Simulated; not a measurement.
Geometry relaxation of Li$_{2}$S

The run: geometry relaxation of Li$_{2}$S (Fm-3m, 3 atoms in the cell). Method and program: DFT r2SCAN, scalar-relativistic, plane waves, PAW, no spin polarisation.

The structure derives from an entry of the Crystallography Open Database. Figures and captions count atoms from 1; the log counts them from 0 in places.

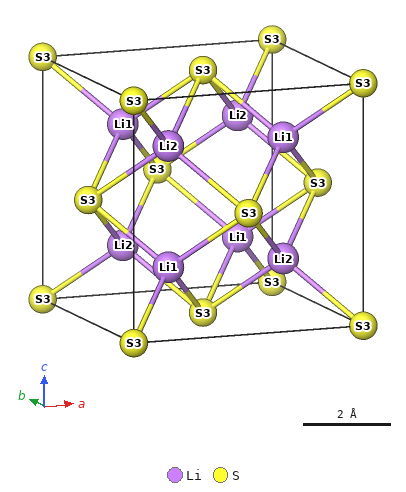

Figure 1. The input geometry (ball-and-stick view of the cell 4 times as large as that of the calculation, set on its symmetry axes, seen slightly off an axis; atoms are numbered from 1 in the order of the input). An atom can appear more than once, as a periodic image. Near neighbours in the periodic cell (some may lie outside the picture): Li has 4 S at 2.46 Å; S has 8 Li at 2.46 Å.

Summary

| quantity | value |
| --- | --- |
| outcome | converged |
| space group (tolerance 0.01 Å) | Fm-3m (225) |
| electrons treated | 12 |
| free energy | −1320.6161 eV |
| Fermi energy | 4.038 eV |
| gap on the k-point mesh | 3.87 eV |
| pressure | 0.04 GPa |
| final volume | 46.03 Å³ |
| largest force (length of the vector) at the end | under 0.001 eV/Å |
| final cell | a = 4.023 Å, b = 4.023 Å, c = 4.023 Å, α = 60.00°, β = 60.00°, γ = 60.00° |
| hardware | 1 thread of Arm Neoverse V2, 24 GiB of memory available, shared host |
| wall time | 4.3 s |
| peak memory | 0.41 GiB |

Input file
```yaml
crystal:
  lattice:
    - [0.0, 2.8445, 2.8445]
    - [2.8445, 0.0, 2.8445]
    - [2.8445, 2.8445, 0.0]
  atoms:
    - { symbol: Li, position: [0.25, 0.25, 0.25] }
    - { symbol: Li, position: [0.75, 0.75, 0.75] }
    - { symbol: S, position: [0.0, 0.0, 0.0] }
basis:
  ecutwfc: 500
kpoints:
  mp_grid: { grid: [8, 8, 8] }
hamiltonian:
  xc: r2scan
scf:
  occupations: { method: gaussian, width: 0.02 }
output:
  forces: true
  stress: true
  eigenvalues: true
  write_density: true
  write_potential: true
  elf: true
  volumetric_format: npy
relax:
  adjacent_minimum: "off"
  f_tol: 0.005
  max_steps: 80
  cell: { stress_tol: 0.05 }
```

Run as:
```bash
dft run input.yaml --threads 1 --pin off --max-ram 2560MiB --backend cpu --events-out ev --progress --plain --runs-dir out
```

The program's output
```
Engine: dft, aarch64-unknown-linux-gnu
Pseudopotentials: kind: paw
Pseudopotential: Li, paw, valence charge 3, recommended cutoff 500 eV (meta_gga), Li.paw
Pseudopotential: S, paw, valence charge 6, recommended cutoff 500 eV (meta_gga), S.paw
Functional definition: r2SCAN
  parameter k0 = 0.174
  parameter k1 = 0.065
  parameter a1 = 4.9479
  exchange = r2scan_x(k0 = k0, k1 = k1, a1 = a1)
  correlation = r2scan_c
Crystal: 3 atoms, lattice volume = 46.031 Å³
Basis set: ecut = 500 eV, 1211 PW (Γ), exchange–correlation on 120×120×120 points (64 copies of the dense FFT grid, shifted against one another)
Bands: 10, of which v1, the nominal top of the filled ones, is band 6 counted from 1 (5 counted from 0)
Symmetry: 48 space group operations
Space group: Fm-3m (ITA 225), of the structure as read, at distance tolerance 3.6e-5 Å
k-points: 29 of 512
Non-local potential: Li, projectors of the file, l = 0: 3, l = 1: 2, l = 2: 1
Non-local potential: S, projectors of the file, l = 0: 2, l = 1: 2, l = 2: 2
PAW form: soft (Blöchl's): semilocal exchange-correlation on the pseudo side does not see the compensation charge
PAW frozen core: S, regenerated for the run's functional (the file was generated under x = pbe(κ = 0.804, μ = 0.2195149727645171), c = pbe(β = 0.06672455060314922))
PAW one-centre angular grid: Li, 302 points (default); XC on 327 of its mesh's 2665 points in the sphere
PAW one-centre angular grid: S, 302 points (default); XC on 160 Gauss nodes
Initial density: superposition of atomic densities (neutral atoms: chi_scale 0, normalization atom), corrected by the library's trained network
Initial wavefunctions: pseudopotential atomic-orbital guess
Functional: x = r2scan, c = r2scan; τ floored in thin density (d = 2e-4 eV/Å³)
SCF iter   1: F=—  HF=-1320.550878 eV  |F-HF|=—  |Δ(HF+E_count)|=         —  Δρ=3.61e-3  dr2=2.94e-3  dr2_τ=6.84e-3  ethr=1.77e-3  ⟨swp⟩=5.8  Hψ=1895  notcnv=0
preconditioner: auto → none  [insulator: Δε(μ)=3.848 eV  Ē_g=11.775 eV  σ=0.020 eV  W_gap=1.00  n_scr=8 (ndim 8)  ℏωp=15.5 eV  f_vac=0.002  D(μ)=0.00/eV (n_scr^D=0)  ε∞_Penn≈2.7]
SCF iter   2: F=—  HF=-1320.615702 eV  |F-HF|=—  |Δ(HF+E_count)|=   6.48e-2  Δρ=2.01e-3  dr2=1.20e-3  dr2_τ=2.97e-5  ethr=2.45e-5  ⟨swp⟩=3.0  Hψ=908  notcnv=0
SCF iter   3: F=—  HF=-1320.616103 eV  |F-HF|=—  |Δ(HF+E_count)|=   4.01e-4  Δρ=3.71e-4  dr2=1.07e-4  dr2_τ=9.91e-6  ethr=1.00e-5  ⟨swp⟩=2.1  Hψ=497  notcnv=0
SCF iter   4: F=—  HF=-1320.616116 eV  |F-HF|=—  |Δ(HF+E_count)|=   1.31e-5  Δρ=8.45e-5  dr2=2.19e-6  dr2_τ=2.47e-7  ethr=8.95e-7  ⟨swp⟩=2.0  Hψ=386  notcnv=0
SCF iter   5: F=—  HF=-1320.616122 eV  |F-HF|=—  |Δ(HF+E_count)|=   6.05e-6  Δρ=3.73e-5  dr2=6.12e-7  dr2_τ=4.70e-8  ethr=1.82e-8  ⟨swp⟩=2.6  Hψ=430  notcnv=0
SCF iter   6: F=-1320.616123 eV  HF=-1320.616123 eV  |F-HF|=2.52e-8  |Δ(HF+E_count)|=   4.65e-7  Δρ=1.16e-5  dr2=8.28e-8  dr2_τ=3.85e-9  ethr=8.33e-10  ⟨swp⟩=6.0  Hψ=1606  notcnv=0
SCF 1 converged in 6 iterations: F = -1320.616123 eV  dr2 = 8.28e-8
  greatest PAW one-centre occupation: 0.999 electrons in one spin orbital (limit 2), on the Li atom at site 1 (counted from 0), in its partial waves of l = 0
relax step   1: F+E_penalty+E_count = -1320.61612284 eV  Δ(F+E_penalty+E_count) = +0.000e0 eV  max|allowed force component| = 2.159e-17 eV/Å  Δτ_max = 0.0000 Å  P = +0.037 GPa  Ω = 46.031 Å³  (6 SCF iters, dr2 threshold 1.00e-7 eV, accepted)
Initial density: handed on by an earlier stage of this run
Initial wavefunctions: pseudopotential atomic-orbital guess (no wavefunctions were taken with the density)
iter 1 solved again at ethr=4.76e-7 eV; its pass at ethr=3.10e-3 eV (dr2=5.72e-5 eV) is discarded
SCF iter   1: F=—  HF=-1320.616123 eV  |F-HF|=—  |Δ(HF+E_count)|=         —  Δρ=1.17e-5  dr2=8.39e-8  dr2_τ=3.93e-9  ethr=4.76e-7  ⟨swp⟩=3.1  Hψ=2733  notcnv=0
eigensolver tolerance schedule: the retry pair's looser diagonalisation over-reported the residual by 680.17 of it (diagonalisation noise at 0.12 of the residual, at the tolerance the schedule requests for it); recorded, not acted on — ethr = c·dr2/N_el stays at c = 1.0e-1
preconditioner: auto → none  [insulator: Δε(μ)=3.873 eV  Ē_g=11.748 eV  σ=0.020 eV  W_gap=1.00  n_scr=8 (ndim 8)  ℏωp=15.5 eV  f_vac=0.002  D(μ)=0.00/eV (n_scr^D=0)  ε∞_Penn≈2.7]
SCF iter   2: F=—  HF=-1320.616123 eV  |F-HF|=—  |Δ(HF+E_count)|=   2.50e-7  Δρ=5.38e-6  dr2=9.86e-9  dr2_τ=3.84e-10  ethr=6.99e-10  ⟨swp⟩=2.0  Hψ=391  notcnv=0
SCF iter   3: F=—  HF=-1320.616123 eV  |F-HF|=—  |Δ(HF+E_count)|=   4.74e-9  Δρ=1.57e-6  dr2=9.90e-10  dr2_τ=8.27e-11  ethr=8.21e-11  ⟨swp⟩=2.0  Hψ=458  notcnv=0
SCF iter   4: F=-1320.616123 eV  HF=-1320.616123 eV  |F-HF|=4.77e-12  |Δ(HF+E_count)|=  6.06e-10  Δρ=1.24e-7  dr2=3.69e-12  dr2_τ=3.93e-13  ethr=1.00e-12  ⟨swp⟩=4.0  Hψ=1301  notcnv=0
SCF 2 converged in 4 iterations: F = -1320.616123 eV  dr2 = 3.69e-12
relax step   2: F+E_penalty+E_count = -1320.61612286 eV  Δ(F+E_penalty+E_count) = -1.884e-8 eV  max|allowed force component| = 1.002e-17 eV/Å  Δτ_max = 0.0000 Å  P = +0.037 GPa  Ω = 46.031 Å³  stress off target by 3.71e-2 GPa  SCF on the basis re-selected at this cell (its energy is not comparable with the rows above)  (4 SCF iters)
```

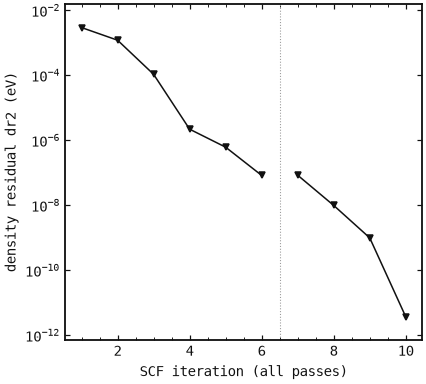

Figure 2. Convergence of the self-consistent field: density residual dr2 against the SCF iteration. The dotted lines part the SCF passes of the relaxation: geometry steps, rejected trials and re-solves on a re-selected basis. The passes take 6 and 4 iterations.

```
basis re-selected at this cell: Δ(F+E_penalty+E_count) = -1.884e-8 eV, ΔP = +0.000 GPa vs the last step (what re-selecting the basis moved, of the pressure what is left beyond the Pulay correction that the steps carried, after the strain that the cell walked since its last selection, with what the two solves' SCF thresholds leave and, on support functions, any second-order correction that the steps lacked; it is no measure of the basis error at this ecutwfc). This SCF's stress stands 3.71e-2 GPa from its target on what of the cell is left free (relax.cell.stress_tol is 5.00e-2 GPa) and its largest allowed force component is 1.00e-17 eV/Å (relax.f_tol is 5.00e-3 eV/Å): within both
SCF converged after 4 iterations
Free energy (F): -1320.616123 eV
Harris-Foulkes:  -1320.616123 eV  (|F-HF|=4.77e-12)
Internal energy: -1320.616123 eV  (E = F + TS)
E sigma→0 (E₀):  -1320.616123 eV
Fermi energy:    4.037699 eV
--- Per-component energies (eV) ---
  E_band       = -186.993548
  E_kinetic    = 152.827944
  E_local      = -368.121787  (includes V_loc(G=0)·N_el)
  E_nonlocal   = -38.373804
  E_hartree    = 112.108338
  E_xc         = -114.442629
  E_vxc        = -126.828832  (∫ρ·V_xc dr)
  E_paw        = -653.273808  (= ΣΔE_a)
  E_vpaw       = -37.084218  (= ΣTr[D̂ρ^β])
  E_aug_tail   = -0.000207  (compensation charges beyond the density's cutoff)
  E_vtau       = 6.370682  (kinetic-family band-sum trace: ∫τ·v_τ [+ j·A + Jᵃ·Aᵃ] dr)
  E_ewald      = -411.230403
  E_core_change = -0.109767  (= ΣΔE_core)
  E_smearing   = -0.000000  (= −TS)
  E_closure    = 0.000000  (closes the sum)
  Σ components = -1320.616123   (vs F -1320.616123, Δ=0.00e0)
--- Forces (eV/Å), atoms counted from 1 ---
  atom   1  Li    -0.00000000    -0.00000000    -0.00000000
  atom   2  Li    -0.00000000     0.00000000    -0.00000000
  atom   3  S     -0.00000000     0.00000000    -0.00000000
  max |Σ_I F_I| component: 3.01e-17 eV/Å
--- Stress (GPa, compression-positive) ---
        0.037097       0.000000       0.000000
        0.000000       0.037097      -0.000000
        0.000000      -0.000000       0.037097
  P = ⅓ Tr σ = 0.0371 GPa (0.371 kbar)
--- Band table (eV; the first three rows and the last of 29) ---
  k-point 0: bands = ["-43.3717", "-43.3297", "-9.4146", "2.1012", "2.1012", "2.1012", "7.0635", "9.0134", "9.0134", "9.0134"]
  k-point 1: bands = ["-43.3700", "-43.3312", "-9.3545", "1.5114", "2.0144", "2.0144", "7.4972", "9.2556", "9.2556", "9.3683"]
  k-point 2: bands = ["-43.3651", "-43.3354", "-9.2006", "0.4040", "1.8247", "1.8247", "8.1856", "9.5696", "9.5696", "10.2339"]
  k-point 28: bands = ["-43.3495", "-43.3495", "-8.8097", "0.2441", "0.2441", "0.3457", "8.0589", "10.1796", "11.7102", "11.7102"]
--- Relaxed structure (1 steps of the walk, 1 accepted, 1 SCFs on fresh bases) ---
  F+E_penalty+E_count = -1320.61612286 eV   max|allowed force component| = 1.002e-17 eV/Å   (the final SCF, on the basis selected at the relaxed cell)
  cell:  # Å, volume = 46.0307 Å³
    - [0.0, 2.8445, 2.8445]
    - [2.8445, 0.0, 2.8445]
    - [2.8445, 2.8445, 0.0]
  atoms:
    - { symbol: Li, position: [0.25, 0.25, 0.25] }
    - { symbol: Li, position: [0.75, 0.75, 0.75] }
    - { symbol: S, position: [0.0, 0.0, 0.0] }
```

Trajectory as extended XYZ (Å, eV, eV/Å), 2 frames, from step=1 to step=2
```
3
Lattice="0.0000 2.8445 2.8445 2.8445 0.0000 2.8445 2.8445 2.8445 0.0000" Properties=species:S:1:pos:R:3:forces:R:3 step=1 energy=-1320.61612 pressure_GPa=0.04
Li    1.4223    1.4223    1.4223    0.0000   0.0000   0.0000
Li    4.2668    4.2668    4.2668    0.0000   0.0000   0.0000
S     0.0000    0.0000    0.0000    0.0000   0.0000   0.0000
3
Lattice="0.0000 2.8445 2.8445 2.8445 0.0000 2.8445 2.8445 2.8445 0.0000" Properties=species:S:1:pos:R:3:forces:R:3 step=2 energy=-1320.61612 pressure_GPa=0.04
Li    1.4223    1.4223    1.4223    0.0000   0.0000   0.0000
Li    4.2668    4.2668    4.2668    0.0000   0.0000   0.0000
S     0.0000    0.0000    0.0000    0.0000   0.0000   0.0000
```

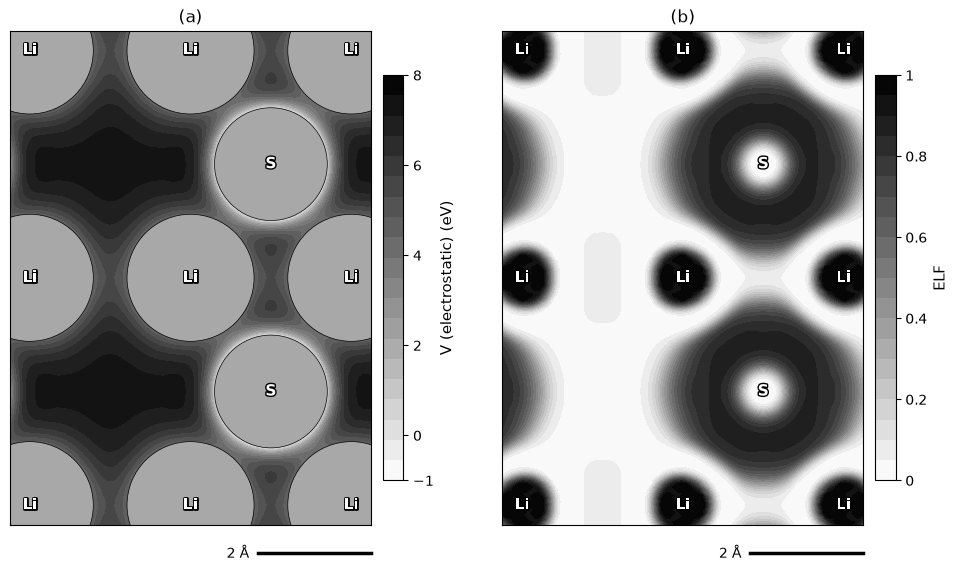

Figure 3. (a) electrostatic potential (local pseudopotential plus Hartree) felt by an electron; (b) ELF on the (101) plane of the conventional cell. Grey discs, where drawn, cover atomic cores. The section cuts through Li and S sites. Li–S (2.46 Å): the ELF is about 0.80 at the midpoint. The strong features right at Li lie inside the PAW spheres (semicore, d or f shells) and say nothing about bonding. Outside the cores the potential energy rises away from the atoms and is highest about 1.6 Å from the nearest atoms; outside the discs it spans about 8 eV, and its zero is arbitrary. In a PAW calculation such maps are meaningful between the atoms, not at the nuclei.

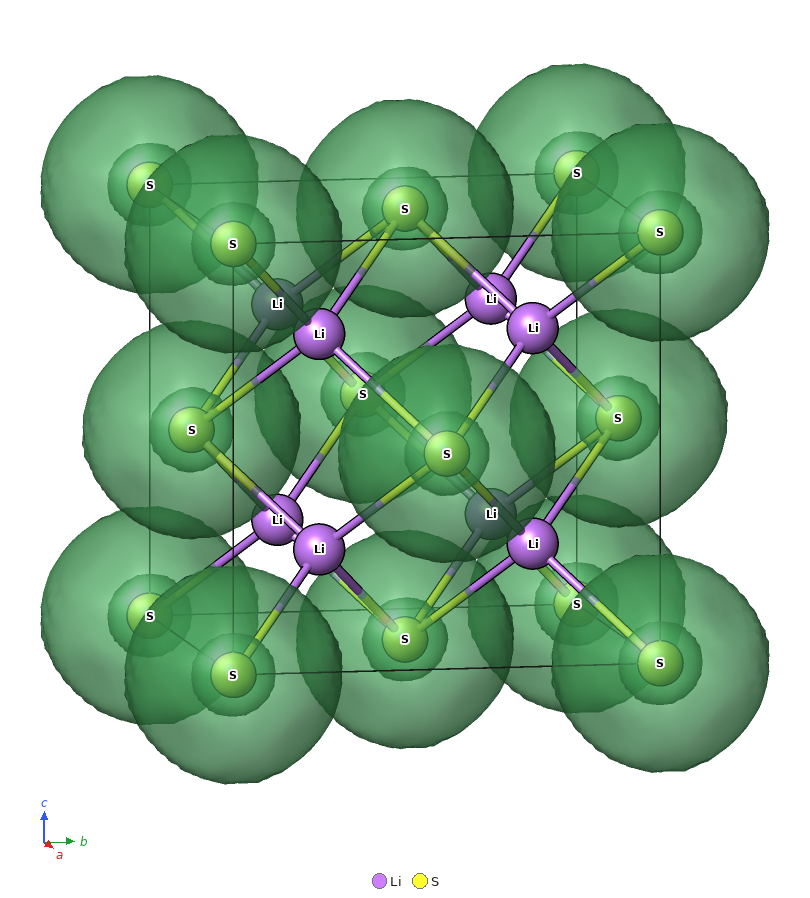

Figure 4. Isosurface of the electron localisation function at 0.7 (green), seen slightly off an axis. Only the valence region is drawn (cores and ρ < 0.01 e/Å³ removed). Sticks mark near contacts. The outline is the cell set on symmetry axes. Values along the shortest contacts: Li–S (2.46 Å): the ELF is about 0.80 at the midpoint.
